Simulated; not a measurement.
# AlCo (Pm-3m): settings compared

One crystal, AlCo, is run at these levels: BLYP+D4, PBE; tasks: relaxation of cell and atoms, single point.

Everything below comes from runs of the program. Logs are shortened: lines on timing, memory, paths and dates and some standing lists are left out, and cuts for length are marked.

### 1 The structure

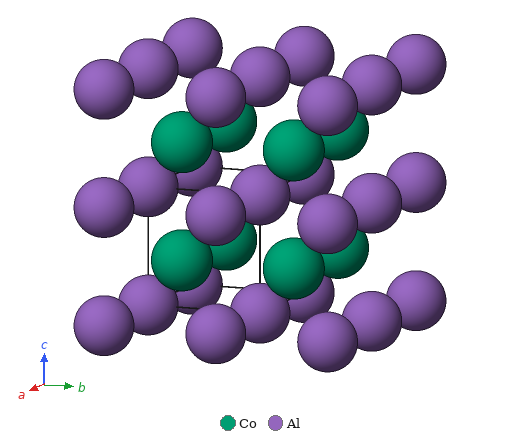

The structure, seen slightly off an axis (cobalt teal, aluminium purple).

The cell is a database's computed one.

### 2 Relaxation of cell and atoms, BLYP+D4, collinear spin, ferromagnetic start

input.yaml

```yaml
crystal:
  lattice:
    - [2.81940321, 0.0, 0.0]
    - [0.0, 2.81940321, 0.0]
    - [0.0, 0.0, 2.81940321]
  atoms:
    - { symbol: Co, position: [0.5, 0.5, 0.5], spin: 2.0 }
    - { symbol: Al, position: [0.0, 0.0, 0.0] }
hamiltonian:
  xc: blyp
  pseudopotentials: { kind: paw }
  dispersion: d4
magnetization:
  spin_polarized: true
kpoints:
  mp_grid: { grid: [9, 9, 9] }
scf:
  occupations: { method: fermi_dirac, width: 0.05 }
output:
  forces: true
  stress: true
  eigenvalues: true
relax:
  f_tol: 0.01
  max_steps: 40
  cell: { stress_tol: 0.05 }
```

Potentials or basis: built-in PAW.

On the command line:

```bash
dft run input.yaml --threads 2 --pin off --max-ram 5632MiB --backend cpu --events-out ev --progress --plain --runs-dir out
```

Output:

```text
Warning: RAYON_NUM_THREADS=2 ignored (pool sized by the plan → 2); use --threads N
Engine: dft, x86_64-unknown-linux-gnu
Pseudopotentials: kind: paw
Pseudopotential: Co, paw, valence charge 17, recommended cutoff 420 eV (normal), Co.paw
Pseudopotential: Al, paw, valence charge 3, recommended cutoff 420 eV (normal), Al.paw
Functional definition: BLYP
  parameter beta = 0.0042
  parameter a = 0.04918
  parameter b = 0.132
  parameter c = 0.2533
  parameter d = 0.349
  exchange = b88_x(beta = beta)
  correlation = lyp_c(a = a, b = b, c = c, d = d)
Crystal: 2 atoms, lattice volume = 22.412 Å³
Basis set: ecut = 420 eV, 461 PW (Γ), exchange–correlation on 40×40×40 points (8 copies of the dense FFT grid, shifted against one another)
Bands: 15, of which v1, the nominal top of the filled ones, is band 10 counted from 1 (9 counted from 0)
Symmetry: 48 space group operations
Space group: Pm-3m (ITA 221), of the structure as read, at distance tolerance 2.8e-5 Å
Magnetic group: BNS 221.92 (UNI 1594), of the structure as read, at distance tolerance 2.8e-5 Å
k-points: 35 of 729
Non-local potential: Co, projectors of the file, l = 0: 3, l = 1: 2, l = 2: 3, l = 3: 1
Non-local potential: Al, projectors of the file, l = 0: 2, l = 1: 2, l = 2: 1
PAW form: soft (Blöchl's): semilocal exchange-correlation on the pseudo side does not see the compensation charge
PAW frozen core: Co, regenerated for the run's functional, and the local potential with it (the file was generated under x = pbe(κ = 0.804, μ = 0.2195149727645171), c = pbe(β = 0.06672455060314922))
PAW frozen core: Al, regenerated for the run's functional, and the local potential with it (the file was generated under x = pbe(κ = 0.804, μ = 0.2195149727645171), c = pbe(β = 0.06672455060314922))
PAW one-centre angular grid: Co, 590 points (default); XC on 64 Gauss nodes
PAW one-centre angular grid: Al, 110 points (default); XC on 64 Gauss nodes
Initial density: superposition of atomic densities (chi_scale 0.1, normalization cell)
Starting moments: Σ|m| = 2 μB on 1 of 2 sites
Initial wavefunctions: pseudopotential atomic-orbital guess
Functional: x = b88, c = lyp
SCF iter   1: F=—  HF=-5675.804094 eV  |F-HF|=—  |Δ(HF+E_count)|=         —  Δρ=7.07e-2 (↑7.07e-2 ↓2.89e-2)  dr2=9.67e-1  dr2_m=2.15e-1  M=1.311 μB ∫|m|=1.643 μB  β_m=0.30  ethr=3.10e-3  ⟨swp⟩=4.7  Hψ=4820  notcnv=0
Mixer restart at iter 1: flushing history
preconditioner: auto → none  [metal: Δε(μ)=0.007 eV  Ē_g=9.589 eV  σ=0.050 eV  W_gap=0.04  n_scr=6 (ndim 8)  ℏωp=27.2 eV  f_vac=0.000  D(μ)=2.29/eV (n_scr^D=26)  sad-step TF]
SCF iter   2: F=—  HF=-5675.573110 eV  |F-HF|=—  |Δ(HF+E_count)|=   2.31e-1  Δρ=4.43e-2 (↑2.95e-2 ↓4.43e-2)  dr2=1.83e-1  dr2_m=2.50e-1  M=1.174 μB ∫|m|=1.513 μB  β_m=0.36  ethr=3.10e-3  ⟨swp⟩=2.8  Hψ=2199  notcnv=0  defer=40
SCF iter   3: F=—  HF=-5677.124389 eV  |F-HF|=—  |Δ(HF+E_count)|=         —  Δρ=1.98e-1 (↑1.98e-1 ↓1.32e-1)  dr2=7.02e-1  dr2_m=5.51e0  M=0.017 μB ∫|m|=0.134 μB  β_m=1.00  ethr=9.16e-4  ⟨swp⟩=2.2  Hψ=1672  notcnv=0  defer=40
Mixer restart at iter 3: flushing history
[... 55 lines left out ...]
SCF 4 converged in 8 iterations: F = -5677.647181 eV  dr2 = 2.56e-14
relax step   4: F+E_penalty+E_count = -5677.64718088 eV  Δ(F+E_penalty+E_count) = +9.234e-5 eV  max|allowed force component| = 7.420e-30 eV/Å  Δτ_max = 0.0000 Å  P = -0.008 GPa  Ω = 22.305 Å³  stress off target by 7.98e-3 GPa  SCF on the basis re-selected at this cell (its energy is not comparable with the rows above)  (8 SCF iters)
basis re-selected at this cell: Δ(F+E_penalty+E_count) = +9.234e-5 eV, ΔP = -0.009 GPa vs the last step (what re-selecting the basis moved, of the pressure what is left beyond the Pulay correction that the steps carried, after the strain that the cell walked since its last selection, with what the two solves' SCF thresholds leave and, on support functions, any second-order correction that the steps lacked; it is no measure of the basis error at this ecutwfc). This SCF's stress stands 7.98e-3 GPa from its target on what of the cell is left free (relax.cell.stress_tol is 5.00e-2 GPa) and its largest allowed force component is 7.42e-30 eV/Å (relax.f_tol is 1.00e-2 eV/Å): within both
SCF converged after 8 iterations
Magnetization: 0.0000 μB (10.0000 up, 10.0000 down)
Absolute magnetization: 0.0000 μB (∫|ρ↑−ρ↓|, with the PAW one-centre terms)
Spin contamination: 0.0000 ħ² per cell (⟨S²⟩ above its minimum at these occupations)
Per-site moments (μB) at R_I (Å): [(1.40821904983278e-8, 1.0055930072528039), (-1.5897940151723935e-9, 1.0055930072528039)]
Free energy (F): -5677.647181 eV
Harris-Foulkes:  -5677.647181 eV  (|F-HF|=9.09e-13)
Internal energy: -5677.642888 eV  (E = F + TS)
E sigma→0 (E₀):  -5677.645034 eV
Entropy (-TS):   -0.004293 eV (-2.146 meV/atom)
Fermi energy:    15.647092 eV
--- Per-component energies (eV) ---
  E_band       = -261.840298
  E_kinetic    = 485.939772
  E_local      = -3631.465129  (includes V_loc(G=0)·N_el)
  E_nonlocal   = 466.327666
  E_hartree    = 1574.781190
  E_xc         = -198.593269
  E_vxc        = -233.565634  (∫ρ·V_xc dr)
  E_paw        = -2001.082674  (= ΣΔE_a)
  E_vpaw       = -498.639420  (= ΣTr[D̂ρ^β])
  E_aug_tail   = 0.000079  (compensation charges beyond the density's cutoff)
  E_ewald      = -2371.811001
  E_disp       = -1.758678  (pairwise vdW)
  E_core_change = 0.019158  (= ΣΔE_core)
  E_smearing   = -0.004293  (= −TS)
  E_closure    = 0.000000  (closes the sum)
  Σ components = -5677.647181   (vs F -5677.647181, Δ=0.00e0)
--- Forces (eV/Å), atoms counted from 1 ---
  atom   1  Co    -0.00000000     0.00000000     0.00000000
  atom   2  Al    -0.00000000     0.00000000    -0.00000000
  max |Σ_I F_I| component: 1.46e-29 eV/Å
--- Stress (GPa, compression-positive) ---
       -0.007978       0.000000      -0.000000
        0.000000      -0.007978       0.000000
       -0.000000       0.000000      -0.007978
  P = ⅓ Tr σ = -0.0080 GPa (-0.080 kbar)
--- Band table (eV; the first three rows and the last of 70) ---
  k-point 0 ↑: bands = ["-78.9624", "-42.3550", "-42.3550", "-42.3550", "4.3499", "12.5216", "12.5216", "14.6919", "14.6919", "14.6919", "21.7569", "21.7569", "21.7569", "24.6323", "24.6323"]
  k-point 1 ↑: bands = ["-78.9619", "-42.3609", "-42.3545", "-42.3545", "4.5902", "12.4965", "12.5882", "14.5646", "14.5646", "14.7059", "19.9830", "22.0859", "22.0859", "24.5887", "26.2135"]
  k-point 2 ↑: bands = ["-78.9608", "-42.3757", "-42.3534", "-42.3534", "5.3003", "12.2483", "12.7626", "14.2708", "14.2708", "14.7416", "17.7049", "22.9887", "22.9887", "24.4656", "27.9645"]
  k-point 34 ↓: bands = ["-78.9516", "-42.3940", "-42.3940", "-42.3940", "11.3290", "11.5841", "11.5841", "15.2336", "15.2336", "16.9188", "18.1519", "18.1519", "19.9628", "21.5699", "21.5699"]
--- Relaxed structure (3 steps of the walk, 3 accepted, 1 SCFs on fresh bases) ---
  F+E_penalty+E_count = -5677.64718088 eV   max|allowed force component| = 7.420e-30 eV/Å   (the final SCF, on the basis selected at the relaxed cell)
  cell:  # Å, volume = 22.3050 Å³
    - [2.8149303924005413, 3.209883240645393e-35, 6.419766481290786e-35]
    - [1.6049416203226965e-35, 2.8149303924005413, 0.0]
    - [6.419766481290786e-35, 0.0, 2.8149303924005413]
  atoms:
    - { symbol: Co, position: [0.5, 0.5, 0.5] }
    - { symbol: Al, position: [1.280809581516916e-35, -3.1063720758231338e-47, 7.115608786389171e-37] }
```

Wall time 7.4 s (2 threads of Intel Xeon at 2.70GHz, shared host); peak memory 0.34 GiB.

Results:

| Item | Value |
| --- | --- |
| Free energy | -5677.6472 eV |
| Relaxed volume | 11.15 Å³/atom |
| Relaxed cell | a = 2.815 Å, b = 2.815 Å, c = 2.815 Å, α = 90.00°, β = 90.00°, γ = 90.00° |
| Space group after relaxing | Pm-3m (No. 221) |
| Energy gained by relaxing | 0.2 meV/atom |
| Ionic steps | 4 |
| Pressure after relaxing | 0.0 GPa |
| Band gap on the k mesh | none (metal or under the smearing width) |
| Net moment | 0.00 μB per cell |
| Absolute moment | 0.00 μB per cell |

Step by step:
```csv
step,energy change (eV),largest force (eV/Å),volume (Å³)
1,0.0000,0.0000,22.41
2,-0.0003,0.0000,22.35
3,-0.0004,0.0000,22.31
4,-0.0003,0.0000,22.31
```

Final structure:
```
Co Al
1.0
     2.81493    0.00000    0.00000
     0.00000    2.81493    0.00000
     0.00000    0.00000    2.81493
Co Al
1 1
Direct
  0.50000 0.50000 0.50000
  0.00000 0.00000 0.00000
```

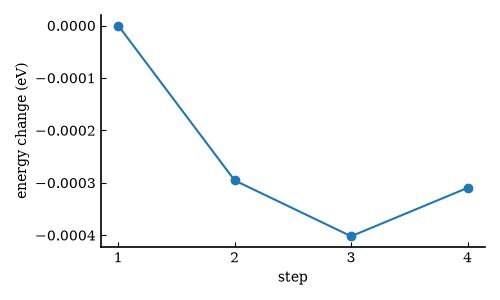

Energy along the run.

Caveat: the starting moments collapsed, and a magnetic state may lie lower; the plane-wave basis is chosen anew once the cell has moved, so the energies of steps on either side of that aren't comparable; the starting moments weren't kept. Zero-point motion and thermal expansion aren't in these numbers.

### 3 Single point, PBE, collinear spin, ferromagnetic start

input.yaml

```yaml
crystal:
  lattice:
    - [2.81940321, 0.0, 0.0]
    - [0.0, 2.81940321, 0.0]
    - [0.0, 0.0, 2.81940321]
  atoms:
    - { symbol: Co, position: [0.5, 0.5, 0.5], spin: 2.0 }
    - { symbol: Al, position: [0.0, 0.0, 0.0] }
hamiltonian:
  xc: pbe
  pseudopotentials: { kind: paw }
magnetization:
  spin_polarized: true
kpoints:
  mp_grid: { grid: [9, 9, 9] }
scf:
  occupations: { method: gaussian, width: 0.027 }
output:
  forces: true
  stress: true
  eigenvalues: true
  write_density: true
  write_potential: true
  elf: true
  volumetric_format: npy
```

Potentials or basis: built-in PAW.

On the command line:

```bash
dft run input.yaml --threads 2 --pin off --max-ram 5632MiB --backend cpu --events-out ev --progress --plain --runs-dir out
```

It took 2.5 s on 2 threads of Intel Xeon at 2.70GHz, shared host; peak memory 0.33 GiB.

The run converged. Its results:

```yaml
Free_energy: -5664.8268 eV
Pressure: 6.6 GPa
Band_gap_on_the_k_mesh: none (metal or under the smearing width)
Net_moment: 0.00 μB per cell
Absolute_moment: 0.00 μB per cell
```

Levels at points of the mesh, in eV from the Fermi level:
Spin up:
```
           k point  band 8  band 9  band 10  band 11  band 12  band 13
(0.00, 0.00, 0.00)   -0.85   -0.85    -0.85     6.13     6.13     6.13
```
Spin down:
```
           k point  band 7  band 8  band 9  band 10  band 11  band 12  band 13  band 14
(0.00, 0.00, 0.00)   -3.09   -0.85   -0.85    -0.85     6.13     6.13     6.13     8.85
```

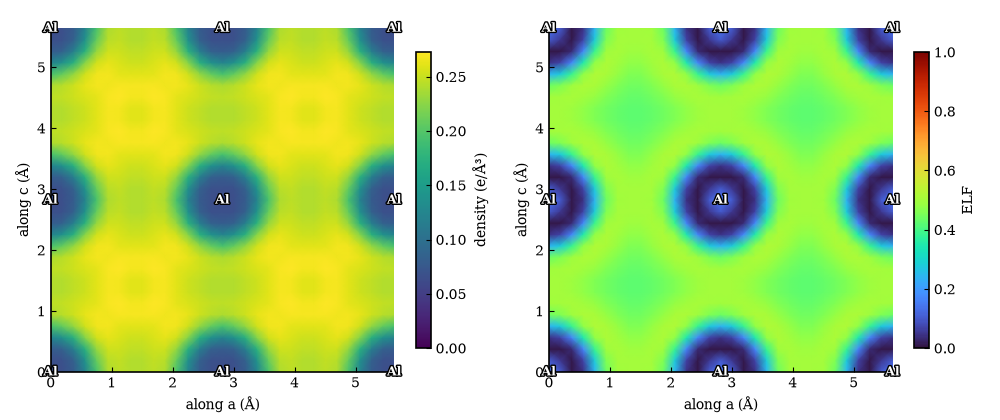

Density (left) and ELF (right) in the ac plane at y = 0.000 (fractional), which holds Al. Only atoms in the plane are labelled. Both are smooth PAW fields of the valence electrons: close to the nuclei they are not physical.

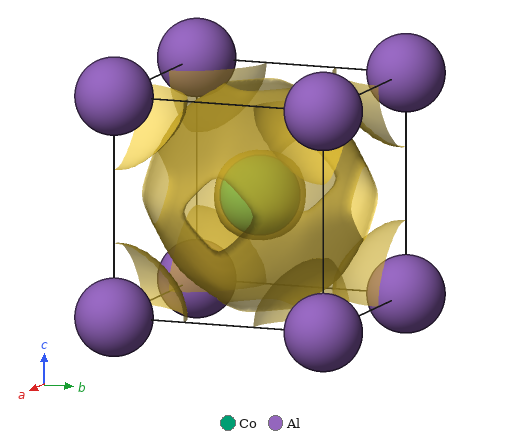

Surface of ELF = 0.44, just under the lower of the main maxima, in one cell; it is cut at the cell's faces.

Maxima of ELF: 0.52 in the shell around Al, 1.1 Å from Al; 0.50 on the Al–Al line, 1.3 Å from Al.

Caveat: the starting moments collapsed, and a magnetic state may lie lower; the starting moments weren't kept.

### 4 Single point, PBE, collinear spin, ferromagnetic start

input.yaml: that of step 3 with these lines changed.

```diff
@@ -16,3 +16,3 @@
 scf:
-  occupations: { method: gaussian, width: 0.027 }
+  occupations: { method: gaussian, width: 0.028 }
 output:
@@ -21,5 +21 @@
   eigenvalues: true
-  write_density: true
-  write_potential: true
-  elf: true
-  volumetric_format: npy
```

On the command line:

```bash
dft run input.yaml --threads 2 --pin off --max-ram 5632MiB --backend cpu --events-out ev --progress --plain --runs-dir out
```

Run time: 2.3 s. Hardware: 2 threads of Intel Xeon at 2.70GHz, shared host; peak memory 0.32 GiB.

It converged, with:

| Item | Value |
| --- | --- |
| Free energy | -5664.8268 eV |
| Pressure | 6.6 GPa |
| Band gap on the k mesh | none (metal or under the smearing width) |
| Net moment | 0.00 μB per cell |
| Absolute moment | 0.00 μB per cell |

Levels at points of the mesh, in eV from the Fermi level:
Spin up:
| k point | band 8 | band 9 | band 10 | band 11 | band 12 | band 13 |
| --- | --- | --- | --- | --- | --- | --- |
| (0.00, 0.00, 0.00) | -0.85 | -0.85 | -0.85 | 6.13 | 6.13 | 6.13 |
Spin down:
| k point | band 8 | band 9 | band 10 | band 11 | band 12 | band 13 |
| --- | --- | --- | --- | --- | --- | --- |
| (0.00, 0.00, 0.00) | -0.85 | -0.85 | -0.85 | 6.13 | 6.13 | 6.13 |

Caveat: the starting moments collapsed, and a magnetic state may lie lower; the starting moments weren't kept.
